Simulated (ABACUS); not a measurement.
**Geometry relaxation, with input and output: LiBr (part 2 of 2)**

The same run, continued: LiBr (2 atoms in the cell); Kohn-Sham DFT of a periodic cell, LDA, PseudoDojo NC SR 0.4.1 LDA standard, no spin polarisation (ABACUS 3.10.1); cutoff 1006.82 eV, 6×6×6 k-mesh, fermi-dirac of 0.05 eV. The structure derives from an entry of the Crystallography Open Database.

Geometry of the input (Å; fractional positions):
```
-2.7506  0.0000  2.7506
0.0000  2.7506  2.7506
-2.7506  2.7506  0.0000
Br 0.5000  0.5000  0.5000
Li 0.0000  0.0000  0.0000
```

The program's output, continued:
```
------------------------------------------------------------------------------------------
                       Br1         0.0000000000         0.0000000000         0.0000000000
                       Li1         0.0000000000         0.0000000000         0.0000000000
------------------------------------------------------------------------------------------

----------------------------------------------------------------
 TOTAL-STRESS (KBAR)
----------------------------------------------------------------
       -28.1781599863        -0.0000000000        -0.0000000000
        -0.0000000000       -28.1781599863         0.0000000000
         0.0000000000         0.0000000000       -28.1781599863
----------------------------------------------------------------
 TOTAL-PRESSURE: -28.178160 KBAR

 Largest gradient in force is 0.000000 eV/A.
 Threshold is 0.020000 eV/A.

 Largest gradient in stress is 28.178160 kbar.
 Threshold is 0.500000 kbar.

 Relaxation is not converged yet!
DIRECT COORDINATES
    atom                   x                   y                   z     mag                  vx                  vy                  vz
taud_Br1            0.5000000000        0.5000000000        0.5000000000  0.0000        0.0000000000        0.0000000000        0.0000000000
taud_Li1            0.0000000000        0.0000000000        0.0000000000  0.0000        0.0000000000        0.0000000000        0.0000000000

                          Volume (Bohr^3) = 265.746447
                             Volume (A^3) = 39.379513

 Lattice vectors: (Cartesian coordinate: in unit of a_0)
            -0.490849           +0.000000           +0.490849
            +0.000000           +0.490849           +0.490849
            -0.490849           +0.490849           +0.000000
 Reciprocal vectors: (Cartesian coordinate: in unit of 2 pi/a_0)
            -1.018642           -1.018642           +1.018642
            +1.018642           +1.018642           +1.018642
            -1.018642           +1.018642           -1.018642

 -------------------------------------------
 STEP OF RELAXATION : 2
 -------------------------------------------

[... set-up of the moved cell ...]

 PW ALGORITHM --------------- ION=   2  ELEC=   1--------------------------------
 Notice: Threshold on eigenvalues was too large.
 hsover_error=0.100000 > DRHO=0.000040
 Origin diag ethr = 0.010000
 New diag ethr = 0.000000

 Density error is 0.000055928621
                          Error Threshold = 0.000000400833
----------------------------------------------------------
     Energy           Rydberg                 eV
----------------------------------------------------------
 E_KohnSham     -46.0286710372       -626.2521974729
 E_Harris       -46.0379568771       -626.3785378074
 E_Fermi        0.3216452283         4.3762078393
----------------------------------------------------------

[... 2 further cycles ...]
 PW ALGORITHM --------------- ION=   2  ELEC=   4--------------------------------

 Density error is 0.000000001268
                          Error Threshold = 0.000000003178
----------------------------------------------------------
     Energy           Rydberg                 eV
----------------------------------------------------------
 E_KohnSham     -46.0286813781       -626.2523381687
 E_KS(sigma->0) -46.0286813781       -626.2523381687
 E_Harris       -46.0286717964       -626.2522078024
 E_band         -7.2715135575        -98.9340174662
 E_one_elec     -8.1185341355        -110.4583236505
 E_Hartree      6.2256073171         84.7037330235
 E_xc           -13.5948798190       -184.9678291638
 E_Ewald        -30.5408747407       -415.5299183779
 E_entropy(-TS) 0.0000000000         0.0000000000
 E_descf        0.0000000000         0.0000000000
 E_exx          0.0000000000         0.0000000000
 E_Fermi        0.3220934388         4.3823060560
----------------------------------------------------------

 charge density convergence is achieved
 final etot is -626.25233816866 eV
 EFERMI = 4.38230605603 eV

 STATE ENERGY(eV) AND OCCUPATIONS    NSPIN == 1
[... levels at 4 further k points ...]

------------------------------------------------------------------------------------------
 TOTAL-FORCE (eV/Angstrom)
------------------------------------------------------------------------------------------
                       Br1         0.0000000000         0.0000000000         0.0000000000
                       Li1         0.0000000000         0.0000000000         0.0000000000
------------------------------------------------------------------------------------------

----------------------------------------------------------------
 TOTAL-STRESS (KBAR)
----------------------------------------------------------------
       -15.2641783991         0.0000000000        -0.0000000000
         0.0000000000       -15.2641783991         0.0000000000
        -0.0000000000        -0.0000000000       -15.2641783991
----------------------------------------------------------------
 TOTAL-PRESSURE: -15.264178 KBAR

 Largest gradient in force is 0.000000 eV/A.
 Threshold is 0.020000 eV/A.

 Largest gradient in stress is 15.264178 kbar.
 Threshold is 0.500000 kbar.

 Relaxation is not converged yet!
DIRECT COORDINATES
    atom                   x                   y                   z     mag                  vx                  vy                  vz
taud_Br1            0.5000000000        0.5000000000        0.5000000000  0.0000        0.0000000000        0.0000000000        0.0000000000
taud_Li1            0.0000000000        0.0000000000        0.0000000000  0.0000        0.0000000000        0.0000000000        0.0000000000

                          Volume (Bohr^3) = 252.727351
                             Volume (A^3) = 37.450285

 Lattice vectors: (Cartesian coordinate: in unit of a_0)
            -0.482699           -0.000000           +0.482699
            +0.000000           +0.482699           +0.482699
            -0.482699           +0.482699           +0.000000
 Reciprocal vectors: (Cartesian coordinate: in unit of 2 pi/a_0)
            -1.035842           -1.035842           +1.035842
            +1.035842           +1.035842           +1.035842
            -1.035842           +1.035842           -1.035842

 -------------------------------------------
 STEP OF RELAXATION : 3
 -------------------------------------------

[... set-up of the moved cell ...]

 PW ALGORITHM --------------- ION=   3  ELEC=   1--------------------------------
 Notice: Threshold on eigenvalues was too large.
 hsover_error=0.100000 > DRHO=0.000111
 Origin diag ethr = 0.010000
 New diag ethr = 0.000001

 Density error is 0.000002916562
                          Error Threshold = 0.000001108918
----------------------------------------------------------
     Energy           Rydberg                 eV
----------------------------------------------------------
 E_KohnSham     -46.0314615625       -626.2901645184
 E_Harris       -46.0293944863       -626.2620405038
 E_Fermi        0.3785131220         5.1499352272
----------------------------------------------------------

[... 2 further cycles ...]
 PW ALGORITHM --------------- ION=   3  ELEC=   4--------------------------------

 Density error is 0.000000000320
                          Error Threshold = 0.000000000315
----------------------------------------------------------
     Energy           Rydberg                 eV
----------------------------------------------------------
 E_KohnSham     -46.0293914349       -626.2619989874
 E_KS(sigma->0) -46.0293914349       -626.2619989874
 E_Harris       -46.0293714918       -626.2617276470
 E_band         -6.9825390549        -95.0023176537
 E_one_elec     -7.3594065481        -100.1298629532
 E_Hartree      6.0068395059         81.7272442521
 E_xc           -13.6202741989       -185.3133374278
 E_Ewald        -31.0565501938       -422.5460428586
 E_entropy(-TS) 0.0000000000         0.0000000000
 E_descf        0.0000000000         0.0000000000
 E_exx          0.0000000000         0.0000000000
 E_Fermi        0.3783934650         5.1483072100
----------------------------------------------------------

 charge density convergence is achieved
 final etot is -626.26199898745 eV
 EFERMI = 5.14830721002 eV

 STATE ENERGY(eV) AND OCCUPATIONS    NSPIN == 1
 1/4 kpoint (Cartesian) = 0.00000 0.00000 0.00000 (2975 pws)
       1     -40.432367       0.009259
       2     -11.146946       0.009259
       3       2.738171       0.009259
       4       2.738171       0.009259
       5       2.738171       0.009259
       6       7.882372       0.000000
       7      13.200546       0.000000
       8      13.200546       0.000000
       9      13.200546       0.000000

 2/4 kpoint (Cartesian) = -0.17264 0.17264 0.17264 (2996 pws)
       1     -40.431818       0.074074
       2     -11.008444       0.074074
       3       1.623060       0.074074
       4       2.651404       0.074074
       5       2.651404       0.074074
       6       8.646672       0.000000
       7      12.333842       0.000000
       8      12.670677       0.000000
       9      12.670677       0.000000

 3/4 kpoint (Cartesian) = -0.34528 0.34528 0.34528 (2992 pws)
       1     -40.430720       0.074074
       2     -10.704783       0.074074
       3       0.009800       0.074074
       4       2.495303       0.074074
       5       2.495303       0.074074
       6       8.476529       0.000000
       7      11.189943       0.000000
       8      11.189943       0.000000
       9      13.802828       0.000000

 4/4 kpoint (Cartesian) = -0.51792 0.51792 0.51792 (2998 pws)
       1     -40.430171       0.037037
       2     -10.536563       0.037037
       3      -0.666531       0.037037
       4       2.424857       0.037037
       5       2.424857       0.037037
       6       8.142969       0.000000
       7      10.651292       0.000000
       8      10.651292       0.000000
       9      15.366867       0.000000

------------------------------------------------------------------------------------------
 TOTAL-FORCE (eV/Angstrom)
------------------------------------------------------------------------------------------
                       Br1         0.0000000000         0.0000000000         0.0000000000
                       Li1         0.0000000000         0.0000000000         0.0000000000
------------------------------------------------------------------------------------------

----------------------------------------------------------------
 TOTAL-STRESS (KBAR)
----------------------------------------------------------------
        -0.2459345130         0.0000000000        -0.0000000000
         0.0000000000        -0.2459345130         0.0000000000
        -0.0000000000        -0.0000000000        -0.2459345130
----------------------------------------------------------------
 TOTAL-PRESSURE: -0.245935 KBAR

 Largest gradient in force is 0.000000 eV/A.
 Threshold is 0.020000 eV/A.

 Largest gradient in stress is 0.245935 kbar.
 Threshold is 0.500000 kbar.

 Relaxation is converged!

 --------------------------------------------
 !FINAL_ETOT_IS -626.2619989874477824 eV
 --------------------------------------------
```

Standard output:
```
192
                              ABACUS v3.10.1

               Atomic-orbital Based Ab-initio Computation at UStc

 dft_functional readin is: pz
 dft_functional in pseudopot file is: SLAPWNOGXNOGC
 Please make sure this is what you need
 dft_functional readin is: pz
 dft_functional in pseudopot file is: SLAPWNOGXNOGC
 Please make sure this is what you need

%%%%%%%%%%%%%%%%%%%%%%%%%%%%%%%%%%%%%%%%%%%%%%%%%%%%%%%%%%%%%%%%%%%%%%%%%%%%%%%%%%%%%%%%%%%%%%%%%%%%%%%%%
 Warning: the number of valence electrons in pseudopotential > 1 for Li: [He] 2s1
 Pseudopotentials with additional electrons can yield (more) accurate outcomes, but may be less efficient.
 If you're confident that your chosen pseudopotential is appropriate, you can safely ignore this warning.
%%%%%%%%%%%%%%%%%%%%%%%%%%%%%%%%%%%%%%%%%%%%%%%%%%%%%%%%%%%%%%%%%%%%%%%%%%%%%%%%%%%%%%%%%%%%%%%%%%%%%%%%%

 UNIFORM GRID DIM        : 45 * 45 * 45
 UNIFORM GRID DIM(BIG)   : 45 * 45 * 45
 ---------------------------------------------------------
 Cell relaxation calculations
 ---------------------------------------------------------
 SPIN    KPOINTS         PROCESSORS  THREADS
 1       16              4           4
 ---------------------------------------------------------
 Use plane wave basis
 ---------------------------------------------------------
 ELEMENT NATOM       XC
 Br      1
 Li      1
 ---------------------------------------------------------
 Initial plane wave basis and FFT box
 ---------------------------------------------------------
 -------------------------------------------
 STEP OF RELAXATION : 1
 -------------------------------------------
 START CHARGE      : atomic
 ITER       ETOT/eV          EDIFF/eV         DRHO
 DA1     -6.26200262e+02   0.00000000e+00   9.9217e-03
 DA2     -6.26221079e+02  -2.08172929e-02   4.6791e-04
 DA3     -6.26221603e+02  -5.23447705e-04   5.3860e-05
 DA4     -6.26221630e+02  -2.69077177e-05   3.5683e-07
 DA5     -6.26221632e+02  -2.03511532e-06   3.4930e-08
 DA6     -6.26221632e+02  -9.95443654e-08   4.6746e-10
----------------------------------------------------------------
 TOTAL-STRESS (KBAR)
----------------------------------------------------------------
       -28.1781599863        -0.0000000000        -0.0000000000
        -0.0000000000       -28.1781599863         0.0000000000
         0.0000000000         0.0000000000       -28.1781599863
----------------------------------------------------------------
 TOTAL-PRESSURE: -28.178160 KBAR

 ETOT DIFF (eV)       : 0.000000
 LARGEST GRAD (eV/A)  : 0.000000
 -------------------------------------------
 STEP OF RELAXATION : 2
 -------------------------------------------
 ITER       ETOT/eV          EDIFF/eV         DRHO
 DA1     -6.26252197e+02   0.00000000e+00   5.5929e-05
 DA2     -6.26252336e+02  -1.38307838e-04   2.2839e-06
 DA3     -6.26252338e+02  -2.27551771e-06   3.1785e-07
 DA4     -6.26252338e+02  -1.12417515e-07   1.2680e-09
----------------------------------------------------------------
 TOTAL-STRESS (KBAR)
----------------------------------------------------------------
       -15.2641783991         0.0000000000        -0.0000000000
         0.0000000000       -15.2641783991         0.0000000000
        -0.0000000000        -0.0000000000       -15.2641783991
----------------------------------------------------------------
 TOTAL-PRESSURE: -15.264178 KBAR

 ETOT DIFF (eV)       : -0.030707
 LARGEST GRAD (eV/A)  : 0.000000
 -------------------------------------------
 STEP OF RELAXATION : 3
 -------------------------------------------
 ITER       ETOT/eV          EDIFF/eV         DRHO
 DA1     -6.26290165e+02   0.00000000e+00   2.9166e-06
 DA2     -6.26261992e+02   2.81724657e-02   2.1000e-06
 DA3     -6.26261999e+02  -6.84287659e-06   3.1549e-08
 DA4     -6.26261999e+02  -9.19105760e-08   3.2040e-10
----------------------------------------------------------------
 TOTAL-STRESS (KBAR)
----------------------------------------------------------------
        -0.2459345130         0.0000000000        -0.0000000000
         0.0000000000        -0.2459345130         0.0000000000
        -0.0000000000        -0.0000000000        -0.2459345130
----------------------------------------------------------------
 TOTAL-PRESSURE: -0.245935 KBAR

 ETOT DIFF (eV)       : -0.009661
 LARGEST GRAD (eV/A)  : 0.000000
```

Trajectory as extended XYZ (Å, eV, eV/Å), 3 frames, from step=0 to step=2:
```
2
Lattice="-2.7506 0.0000 2.7506 0.0000 2.7506 2.7506 -2.7506 2.7506 0.0000" Properties=species:S:1:pos:R:3:forces:R:3 step=0 energy=-626.22163 pressure_GPa=-2.82
Br   -2.7506    2.7506    2.7506    0.0000   0.0000   0.0000
Li    0.0000    0.0000    0.0000    0.0000   0.0000   0.0000
2
Lattice="-2.7003 0.0000 2.7003 0.0000 2.7003 2.7003 -2.7003 2.7003 0.0000" Properties=species:S:1:pos:R:3:forces:R:3 step=1 energy=-626.25234 pressure_GPa=-1.53
Br   -2.7003    2.7003    2.7003    0.0000   0.0000   0.0000
Li    0.0000    0.0000    0.0000    0.0000   0.0000   0.0000
2
Lattice="-2.6555 -0.0000 2.6555 0.0000 2.6555 2.6555 -2.6555 2.6555 0.0000" Properties=species:S:1:pos:R:3:forces:R:3 step=2 energy=-626.26200 pressure_GPa=-0.02
Br   -2.6555    2.6555    2.6555    0.0000   0.0000   0.0000
Li    0.0000    0.0000    0.0000    0.0000   0.0000   0.0000
```

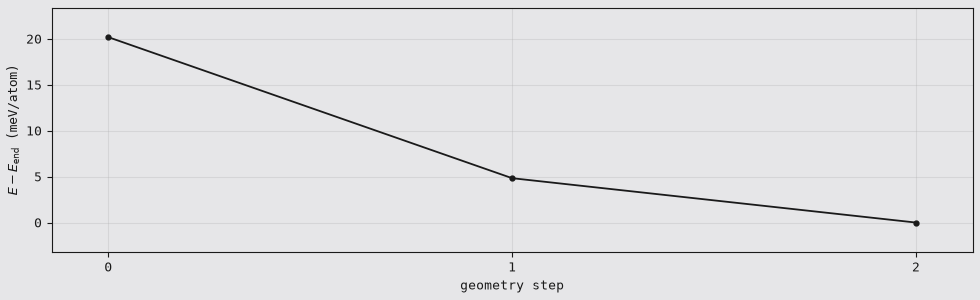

**Figure 1.** Progress of the relaxation, step by step (steps are counted from 0).

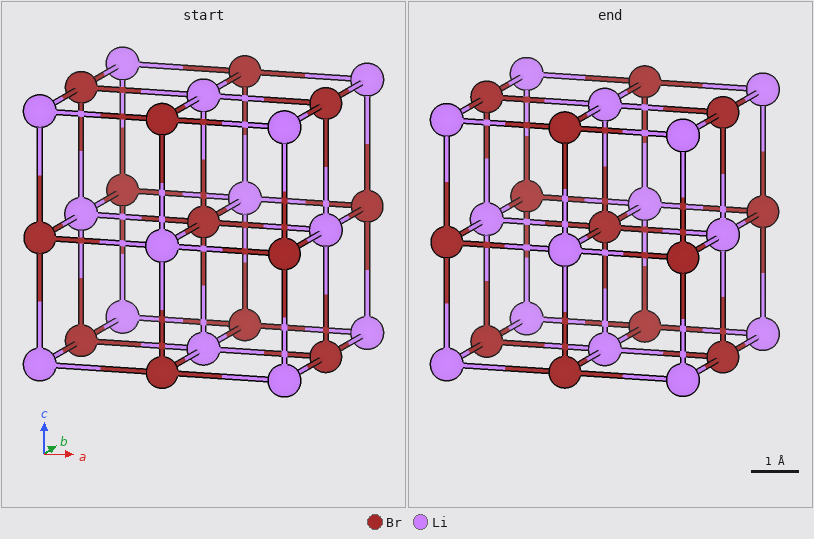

**Figure 2.** Before (left) and after (right) the relaxation, at one scale (ball-and-stick view of the cell 4 times as large as that of the calculation, set on its symmetry axes, seen slightly off an axis). The atoms keep their places relative to the cell (all moves are under 0.005 Å). Cell: a = b = c 5.501 → 5.311 Å (−3.5 %). Volume −10.0 %. Among the contacts that change: Br1–Li2 2.751 → 2.655 Å. The space group stays Fm-3m (No. 225). After 2 geometry steps the energy has fallen by 20.2 meV per atom. All forces vanish by symmetry, so only the cell relaxes. The pressure goes from −2.82 to −0.02 GPa. (Atoms are counted from 1 in the order of the input.)

Hardware used: 4 MPI ranks of Intel Xeon 6975P-C (Granite Rapids). The host was shared with other jobs.
